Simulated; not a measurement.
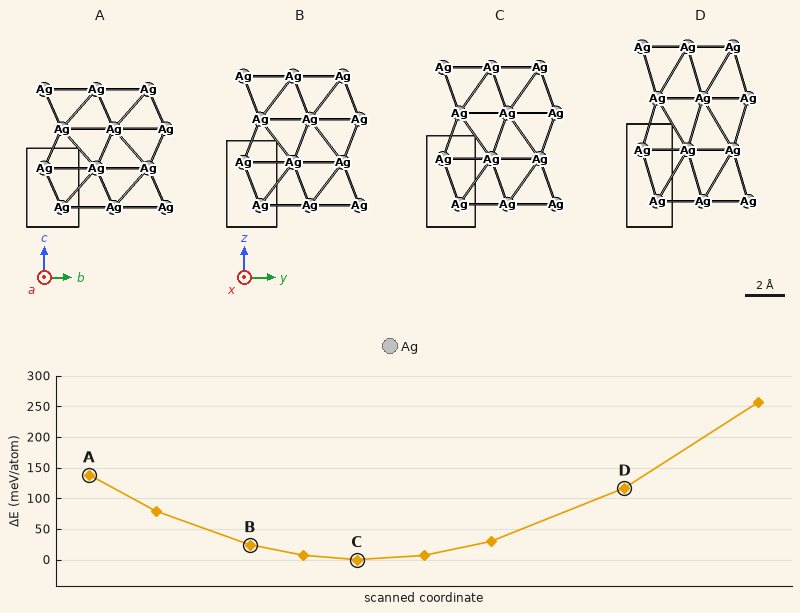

Frames of a one-coordinate scan of crystalline Ag (P6_3/mmc). x, y and z are the Cartesian axes of the input. Style: ball-and-stick. Shown: the cell of the calculation, repeated 2 × 3 × 2 with one cell outlined, along the a axis.

All numbers below come from DFT PBE, scalar-relativistic, plane waves, PAW. Settings: plane-wave cutoff 420 eV; k-point mesh 24 × 24 × 12; occupations gaussian; smearing width 0.15 eV; no spin polarisation. Energies (free energies at the smearing named) are counted from the cell as listed in its source, which wasn't relaxed.

### What is being scanned?

The ratio of the cell's length along z to its lengths across, counted as 1 for the reference, is changed at fixed volume (a c/a path), with the atoms kept at their fractional coordinates. In the frames the relative ratio is 0.80 (A), 0.92 (B), 1.00 (C), 1.20 (D). Of the computed points the lowest is at the relative ratio 1.00, 0.0 meV/atom. The end points stand at 138.4 meV/atom (0.80) and 256.8 meV/atom (1.30). The distortion keeps the space group P6_3/mmc. At the relative ratio 1.30 the cell of the drawing goes a 2.930 → 2.685 Å, b 2.930 → 2.685 Å, c 4.790 → 5.706 Å.

Run times: 9 of the runs behind this (PBE single point; inputs of 2 atoms) needed 14 to 16 s of wall time each (median 15 s), on one thread of Intel Xeon Platinum 8259CL (Skylake/Cascade Lake). Launch command: `dft run input.yaml --threads 1 --pin off --max-ram 2560MiB --backend cpu --events-out ev --progress --plain --runs-dir out`. The hosts were shared, and the program was a development build.
